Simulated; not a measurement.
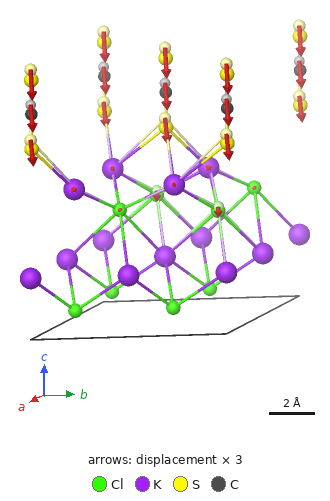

A constrained relaxation of a slab of composition K₄CS₂Cl₄ (cut from the Fm-3m phase). The starting structure is drawn faded, the final one solid; red arrows show the displacements, magnified 3 times.

A ball-and-stick model of the cell of the calculation, outlined in the plane, without the vacuum (origin shifted), seen slightly off an axis.

Case: 2 CS2 a cell, upright, over a hollow K-K-K site. The slab is the (1 1 1) face of KCl with CS2 on it. 8 atoms are held fixed.

All numbers below come from DFT PBE+D3(BJ), scalar-relativistic, plane waves, PAW. (plane-wave cutoff 420 eV; k-point mesh 2 × 2 × 1; occupations gaussian; smearing width 0.05 eV; no spin polarisation; dipole correction; atoms relaxed in a fixed cell; force threshold 0.04 eV/Å; at most 100 steps)

What happened in the run?

The largest moves, 0.48 Å, are those of S atoms. Largest moves by element: S 0.48 Å, C 0.43 Å, Cl 0.17 Å, K 0.09 Å. The cell stays as it was. Near-neighbour distances that change, for instance: K–S 3.590 → 3.255 Å, K–S 3.590 → 3.311 Å, Cl–K 3.545 → 3.427 Å, C–S 1.611 → 1.561 Å. Among the angles between lasting bonds that change: K–S–K 76.2° → 83.9°, S–K–S 76.2° → 83.9°, K–S–K 76.2° → 82.4°. After 4 geometry steps the energy has fallen by 0.273 eV per cell of the calculation. The largest force component left free by the constraints goes from 2.2 to 0.038 eV/Å.

Time and hardware: the PBE+D3(BJ) relaxation behind this (22 atoms in its input) took 42 s of wall time on 4 threads of Intel Xeon 6975P-C (Granite Rapids), with a peak memory of 3.1 GiB. Command: `dft run input.yaml --threads 4 --pin off --max-ram 12288MiB --backend cpu --events-out ev --progress --plain --runs-dir out`. The host was shared, so the time is rough. The program was a development build.
